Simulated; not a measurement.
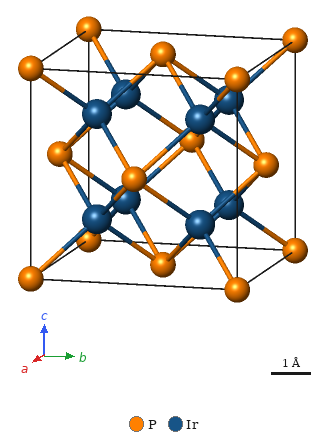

Normal modes of a crystal of PIr₂, at the zone centre. Style: ball-and-stick. Shown: the conventional cell (4 times the calculation's cell), slightly off an axis. Lengths and directions refer to the drawn axes.

These are results of DFT PBEsol, scalar-relativistic, plane waves, PAW, not measurements.

Input
```yaml
crystal:
  lattice:
    - [0.0, 2.7669053326, 2.7669053326]
    - [2.7669053326, 0.0, 2.7669053326]
    - [2.7669053326, 2.7669053326, 0.0]
  atoms:
    - { symbol: P, position: [0.0, 0.0, 0.0] }
    - { symbol: Ir, position: [0.25, 0.25, 0.25] }
    - { symbol: Ir, position: [0.75, 0.75, 0.75] }
basis:
  ecutwfc: 420
kpoints:
  mp_grid: { grid: [14, 14, 14] }
hamiltonian:
  xc: pbesol
scf:
  occupations: { method: fermi_dirac, width: 0.15 }
output:
  eigenvalues: true
phonons:
  method: dfpt
  eigenvectors: true
```

Run as
```bash
dft run input.yaml --threads 1 --pin off --max-ram 3072MiB --backend cpu --events-out ev --progress --plain --runs-dir out
```

The frequencies depend somewhat on the k-mesh and the smearing.

Question: Give the spectrum at this point.

Answer: The calculation's cell holds 3 atoms, so there are 6 optical modes, in 2 levels. The optical modes span T₂g + T₁u. No level is unstable.

```csv
level,symmetry,frequency (cm⁻¹),activity
1,T₂g,184,Raman-active
2,T₁u,329,infrared-active
```

The crystal is a metal, so free carriers screen the infrared response.

The displacement patterns (one member of each degenerate set):

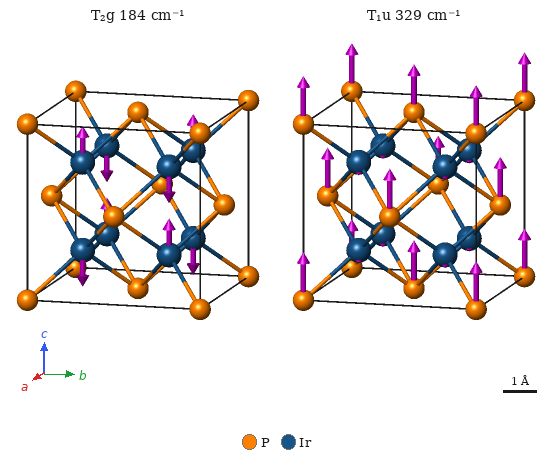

Run time: a run of the PBEsol phonon calculation behind this took 65 s (wall time) on one thread of Arm Neoverse V2, with a peak memory of 0.93 GiB. The host was shared, so the time is rough. The program was a development build.
